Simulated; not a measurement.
## A series of single points on LiHg

System: LiHg (2 atoms in the cell).
Method: DFT, PBEsol, all-electron LAPW, scalar-relativistic, no spin polarisation.

The 8 runs differ only in the geometry, by an even scaling of the cell at fixed fractional positions. The structure derives from an entry of the Crystallography Open Database.

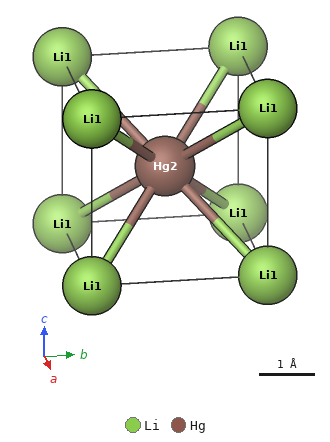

Figure 1. The structure of run 5 (ball-and-stick view of the cell of the calculation, seen at an oblique angle; atoms are numbered from 1 in the order of the input).

### Input of run 5
```yaml
crystal:
  lattice:
    - [3.297920346, 0.0, 0.0]
    - [0.0, 3.297920346, 0.0]
    - [0.0, 0.0, 3.297920346]
  atoms:
    - { symbol: Li, position: [0.0, 0.0, 0.0] }
    - { symbol: Hg, position: [0.5, 0.5, 0.5] }
kpoints:
  mp_grid: { grid: [12, 12, 12] }
  band_path:
    path:
      - [0.0, 0.0, 0.0]
      - [0.0, 0.5, 0.0]
      - [0.5, 0.5, 0.0]
      - [0.0, 0.0, 0.0]
      - [0.5, 0.5, 0.5]
      - [0.0, 0.5, 0.0]
      - [0.5, 0.5, 0.5]
      - [0.5, 0.5, 0.0]
    npoints: 5
scf:
  occupations: { method: fermi_dirac, width: 0.05 }
hamiltonian:
  xc: pbesol
  pseudopotentials: { kind: all_electron, lapw: { basis_error: 0.00025 } }
output:
  forces: true
  stress: true
  eigenvalues: true
```

Command:
```bash
dft run input.yaml --threads 1 --pin off --max-ram 3072MiB --backend cpu --events-out ev --progress --plain --runs-dir out
```

Lattice vectors (Å) and fractional positions of run 5:
```
   3.297920    0.000000    0.000000
   0.000000    3.297920    0.000000
   0.000000    0.000000    3.297920
Li  0.000000  0.000000  0.000000
Hg  0.500000  0.500000  0.500000
```

Run 3 differs from it as follows:
```diff
-    - [3.297920346, 0.0, 0.0]
-    - [0.0, 3.297920346, 0.0]
-    - [0.0, 0.0, 3.297920346]
+    - [3.2649389326, 0.0, 0.0]
+    - [0.0, 3.2649389326, 0.0]
+    - [0.0, 0.0, 3.2649389326]
```

### Results, with one run withheld

| run | volume per atom (Å³) | free energy per atom, from the lowest run given (meV) | pressure (GPa) |
| --- | --- | --- | --- |
| 1 | 16.692 | 2.29 | 1.52 |
| 2 | 17.047 | 0.00 | 0.57 |
| 3 | 17.402 | ? | ? |
| 4 | 17.579 | 0.22 | −0.66 |
| 5 | 17.935 | 2.48 | −1.36 |
| 6 | 18.112 | 4.16 | −1.68 |
| 7 | 18.467 | 8.53 | −2.25 |
| 8 | 18.822 | 14.06 | −2.73 |

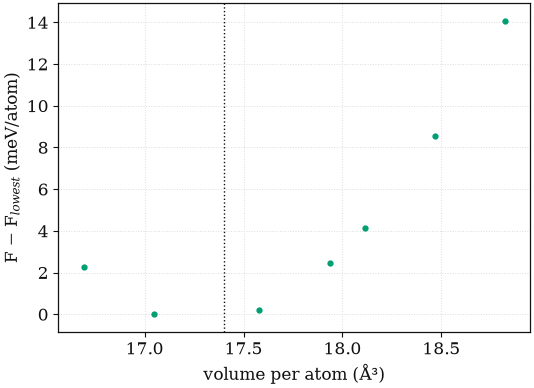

Figure 2. Free energy per atom of the runs given; the dotted line marks run 3.

Estimate the energy of run 3 from the others.

A cubic polynomial in V^(−2/3) (the Birch–Murnaghan form), fitted to the 7 runs given, misses them by at most 0.01 meV per atom. With x = V^(−2/3) − 0.14677 Å⁻², it reads F = 1.34 − 1221 x + 2.103e+05 x² + 9.6137e+05 x³ (meV per atom). At run 3 it gives −0.30 meV per atom, and the run itself gives −0.30. The slope of the fit gives a pressure −dF/dV of −0.28 GPa there, and the run prints −0.28 GPa. The fit has its minimum at 17.279 Å³ per atom, where V d²F/dV² gives 40.3 GPa: the bulk modulus at this level, since symmetry fixes the shape and the positions.

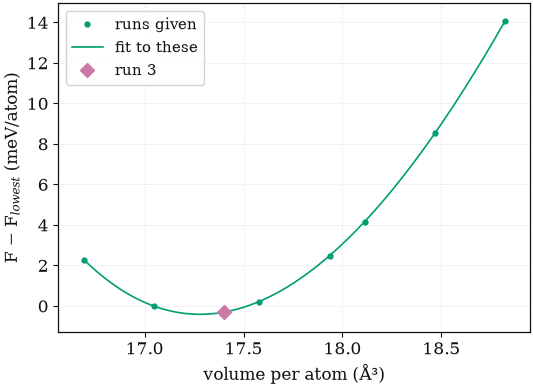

Figure 3. The fit and the withheld run.

### Output, shortened to warnings, some set-up lines, iterations and results (run 3)
```
Basis set: ecut = 214.74020501484443 eV, 251 PW (Γ), exchange–correlation at level 2
Symmetry: 48 space group operations
k-points: 84 of 1728
Initial density: superposition of atomic densities (chi_scale 0.1, normalization cell, long waves kept (reshape's long-wave potential 0.00 eV rms))
[...]
SCF iter   1: F=—  HF=-533888.635120 eV  |F-HF|=—  |Δ(HF+E_count)|=         —  Δρ=1.55e-2  dr2=1.28e-1  ethr=3.45e-4  ⟨swp⟩=3.0  Hψ=12371  notcnv=0
SCF iter   2: F=—  HF=-533888.317588 eV  |F-HF|=—  |Δ(HF+E_count)|=   3.18e-1  Δρ=4.32e-3  dr2=1.31e-2  ethr=3.45e-4  ⟨swp⟩=2.9  Hψ=6095  notcnv=0  defer=1
SCF iter   3: F=—  HF=-533888.284103 eV  |F-HF|=—  |Δ(HF+E_count)|=   3.35e-2  Δρ=4.87e-3  dr2=1.65e-2  ethr=3.54e-5  ⟨swp⟩=2.0  Hψ=5642  notcnv=0
SCF iter   4: F=—  HF=-533888.278471 eV  |F-HF|=—  |Δ(HF+E_count)|=         —  Δρ=3.02e-3  dr2=7.10e-3  ethr=3.54e-5  ⟨swp⟩=2.0  Hψ=5589  notcnv=0
SCF iter   5: F=—  HF=-533888.277107 eV  |F-HF|=—  |Δ(HF+E_count)|=   1.36e-3  Δρ=1.40e-3  dr2=1.64e-3  ethr=1.92e-5  ⟨swp⟩=2.0  Hψ=5395  notcnv=0
SCF iter   6: F=—  HF=-533888.277020 eV  |F-HF|=—  |Δ(HF+E_count)|=   8.70e-5  Δρ=2.42e-4  dr2=2.26e-5  ethr=6.12e-8  ⟨swp⟩=2.0  Hψ=9517  notcnv=0
SCF iter   7: F=—  HF=-533888.277023 eV  |F-HF|=—  |Δ(HF+E_count)|=   2.76e-6  Δρ=6.64e-5  dr2=1.67e-6  ethr=6.10e-8  ⟨swp⟩=2.0  Hψ=5591  notcnv=0
SCF iter   8: F=-533888.277023 eV  HF=-533888.277023 eV  |F-HF|=2.84e-8  |Δ(HF+E_count)|=   3.16e-7  Δρ=1.41e-5  dr2=7.34e-8  ethr=4.51e-9  ⟨swp⟩=2.5  Hψ=5634  notcnv=0
SCF 1 converged in 8 iterations: F = -533888.277023 eV  dr2 = 7.34e-8
NSCF: frozen V_eff on 36 k-points
SCF converged after 8 iterations
Free energy (F): -533888.277023 eV
Harris-Foulkes:  -533888.277023 eV  (|F-HF|=2.84e-8)
Internal energy: -533888.272764 eV  (E = F + TS)
E sigma→0 (E₀):  -533888.274893 eV
Entropy (-TS):   -0.004260 eV (-2.130 meV/atom)
Fermi energy:    13.472532 eV
--- Per-component energies (eV) ---
  E_band       = -1597.423640
  E_kinetic    = 610708.750407
  E_xc         = -10038.544684
  E_electrostatic = -1134558.478487  (all electrons and nuclei)
  E_smearing   = -0.004260  (= −TS)
  E_closure    = 0.000000  (closes the sum)
  E_atoms      = -533884.892212  (free atoms, spherical and without spin; not in F)
  Σ components = -533888.277023   (vs F -533888.277023, Δ=0.00e0)
  Basis errors (estimates in eV, not in F): energy 3.5e-5 per atom: plane waves 2.8e-5 (2.0e-5 summed), levels above the bands 7.6e-49, relativity 3.0e-9, radial functions 6.9e-6, core shells 6.5e-8; eigenvalues (radial functions only) 2.3e-6; not estimated: angular momenta, meshes, grids; target …
--- Forces (eV/Å), atoms counted from 1 ---
  atom   1  Li    -0.00000000     0.00000000     0.00000000
  atom   2  Hg     0.00000000     0.00000000    -0.00000000
  max |Σ_I F_I| component: 1.27e-30 eV/Å
--- Stress (GPa, compression-positive) ---
       -0.276973       0.000000       0.000000
        0.000000      -0.276973       0.000000
        0.000000       0.000000      -0.276973
  P = ⅓ Tr σ = -0.2770 GPa (-2.770 kbar)
```

Notes: Spin–orbit coupling is left out, which matters for Hg.

Timing: 8 timed runs behind this (inputs of 2 atoms) took 8.6 to 9.4 s of wall time each (median 9.2 s), on one thread of Intel Xeon 6975P-C (Granite Rapids). The hosts were shared, so the times are rough. The program was a development build.
